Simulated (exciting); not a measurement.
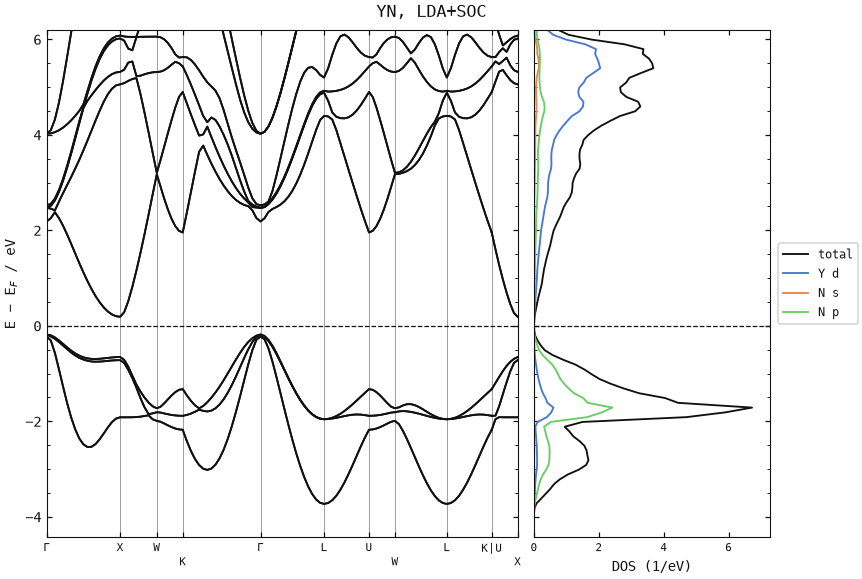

Band structure and density of states of rocksalt YN, space group Fm-3m (No. 225), 2 atoms in the primitive cell, volume scaled by a factor 1.25 (cubic a = 5.254 Å). exciting; LDA, all-electron LAPW+lo, shipped species files, valence relativity iora*, spin-orbit coupling, no magnetisation, 8×8×8 k mesh. Energies are counted from the Fermi level. The partial curves are projected inside the muffin-tin spheres; the rest of the total lies in parts that aren't drawn and between the spheres.

The material is gapped. The gap along this path is 0.37 eV and indirect, from the valence-band top at Γ to the conduction-band bottom at X; the smallest direct gap is 0.84 eV, at X. The valence-band top at Γ is fourfold; a twofold level follows 0.04 eV lower. The top valence band spans 1.8 eV and the lowest conduction band 4.2 eV. The direct gaps are 0.84 eV at X, 3.28 eV at U and 6.35 eV at L.

LDA, GGA and most meta-GGA functionals understate gaps.

The LDA band structure with spin-orbit coupling behind this (2 atoms in its input) took 5.4 min on one thread of Intel Xeon Platinum 8488C (Sapphire Rapids). The command was `OMP_NUM_THREADS=1 exciting_smp`. The host was shared with other jobs, which can slow a run.
